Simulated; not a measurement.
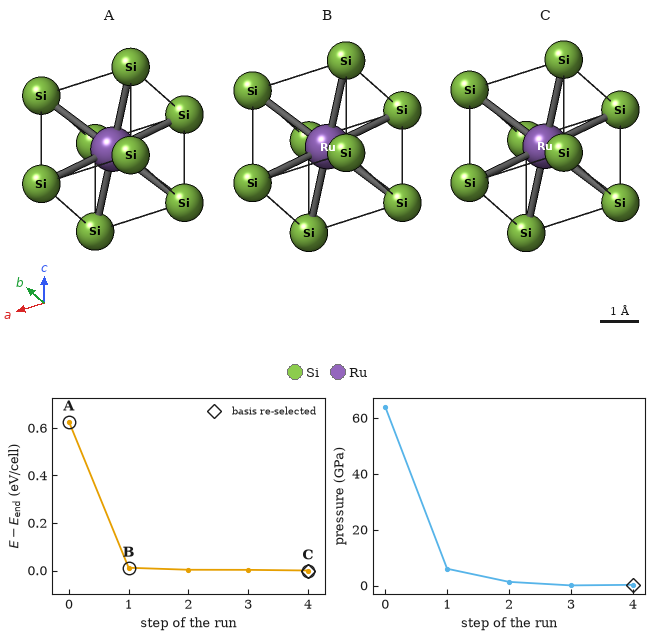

Frames of a relaxation of solid SiRu (a generated structure, set up in Pm-3m) (coarse preliminary run), marked on the history of the run. The picture is a ball-and-stick view of the cell of the calculation, seen from a free direction.

Case: Hf → Si on all its sites, cell and atoms relaxed.

Level of theory: DFT PBEsol, scalar-relativistic, plane waves, PAW. (plane-wave cutoff 420 eV; k-point mesh 8 × 8 × 8; occupations gaussian; smearing width 0.1 eV; no spin polarisation; cell and atoms relaxed; force threshold 0.05 eV/Å; at most 60 steps)

What happens along the run?

Answer. The energy falls by 0.627 eV per cell of the calculation in 3 accepted moves (4 points after the start). All forces vanish by symmetry, so only the cell relaxes. Pressure: 64.03 GPa at the start and 0.25 GPa at the end. The SCF was repeated once at an unchanged geometry on a basis and grid sized afresh for the cell, which shifted the energy by 2.7 meV per cell of the calculation at most. The atoms keep their places relative to the cell (all moves are under 0.005 Å). Cell: a = b = c 2.758 → 2.907 Å (+5.4 %). Volume +17.2 %. Near-neighbour distances that change, for instance: Ru–Ru 2.758 → 2.907 Å, Ru–Si 2.388 → 2.518 Å. The space group stays Pm-3m (No. 221). Energy changes below include the shifts from bases selected anew. From step 0 to 1: volume +14.9 %, energy −0.615 eV per cell of the calculation. From step 1 to 4: volume +2.0 %, energy −11.5 meV per cell of the calculation.

| step | E − E(0), meV/atom | pressure, GPa | volume, Å³/atom | note |
| --- | --- | --- | --- | --- |
| 0 | 0.00 | 64.03 | 10.486 |  |
| 1 | -307.69 | 6.01 | 12.046 |  |
| 2 | -311.88 | 1.31 | 12.235 |  |
| 3 | -312.08 | 0.04 | 12.288 |  |
| 4 | -313.45 | 0.25 | 12.288 | same geometry, new basis |

Cost: the PBEsol cell relaxation behind this (2 atoms in its input) needed 4.8 s (wall time) on one thread of Arm Neoverse V1, with a peak memory of 0.28 GiB. Launch command: `dft run input.yaml --threads 1 --pin off --max-ram 2560MiB --backend cpu --events-out ev --progress --plain --runs-dir out`. The host was shared, so the time is rough. The program was a development build.
